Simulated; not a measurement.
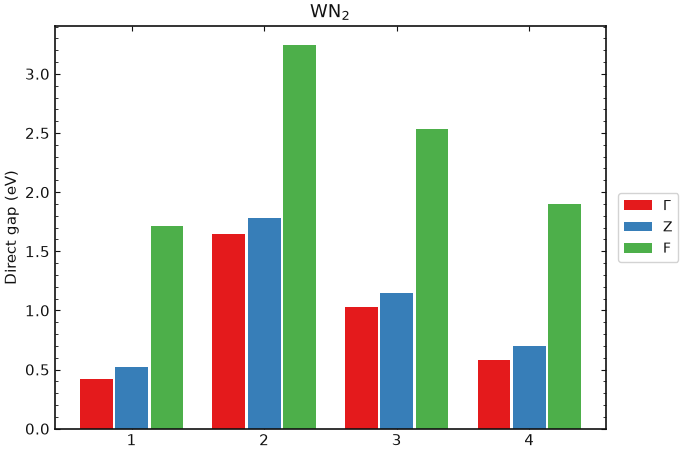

Direct gap at each named k point, by several methods on one cell of WN2, space group R-3m, 3 atoms in the primitive cell, relaxed with r2SCAN+rVV10; a = 3.004 Å, c = 14.216 Å (hexagonal axes). All runs are without spin-orbit coupling and carry no moments. In reduced coordinates of the cell that was run, Z is (0.5, 0.5, 0.5) and F is (0.5, 0.5, 0). The cell is at 6 GPa in PBE. The smallest gap is indirect or lies off these points.

Which column is which method? They are r2SCAN, PBE0, HSE06 and PBE.

1 is PBE; 2 is PBE0; 3 is HSE06; 4 is r2SCAN.

| method | program | Γ (eV) | Z (eV) | F (eV) |
| --- | --- | --- | --- | --- |
| PBE | unnamed code | 0.42 | 0.52 | 1.71 |
| r2SCAN | unnamed code | 0.58 | 0.70 | 1.90 |
| HSE06 | unnamed code | 1.03 | 1.15 | 2.53 |
| PBE0 | unnamed code | 1.65 | 1.78 | 3.24 |

Does HSE06 open these direct gaps by one amount over PBE?

The shifts are +0.61 eV at Γ, +0.63 eV at Z and +0.82 eV at F, and at points that aren't plotted +0.92 eV (L): over the named points that both runs hold, a spread of 0.31 eV on a mean of 0.74 eV, so one shift doesn't describe them.

Settings. PBE: built-in PAW set, 10×10×10 k mesh, 420 eV cutoff, Fermi-Dirac smearing of 0.02 eV. r2SCAN: built-in PAW set, 10×10×10 k mesh, 500 eV cutoff, Fermi-Dirac smearing of 0.02 eV. HSE06: built-in PAW set, 6×6×6 k mesh, 420 eV cutoff, Fermi-Dirac smearing of 0.02 eV. PBE0: built-in PAW set, 6×6×6 k mesh, 420 eV cutoff, fixed occupations.

These are four of the 5 methods that were run on this cell. Spin-orbit coupling is left out, which matters for W. r2SCAN, HSE06 and PBE0: the PAW data sets were made with another functional. LDA, GGA and most meta-GGA functionals understate gaps. HSE06 and PBE0: the k mesh is thin for exact exchange. Over all k points computed the smallest gap is 0.09 eV in PBE, 0.19 eV in r2SCAN, 0.66 eV in HSE06 and 1.31 eV in PBE0. In reduced coordinates of the cell that was run, L is (0.5, 0, 0).

Wall-clock times with 3 atoms in the input: PBE band structure, 2.5 s on 2 threads; r2SCAN single point, 3.2 s on 4 threads; HSE06 single point, 40 s on 4 threads; PBE0 single point, 85 s on 2 threads. They ran on Arm Neoverse V1 or Intel Xeon Platinum 8488C (Sapphire Rapids). Launch command of the longest: `dft run input.yaml --threads 2 --pin off --max-ram 2211MiB --backend cpu --events-out ev --progress --plain --runs-dir out`. Each time covers all that its run computed. The hosts were shared, and the program was a development build.
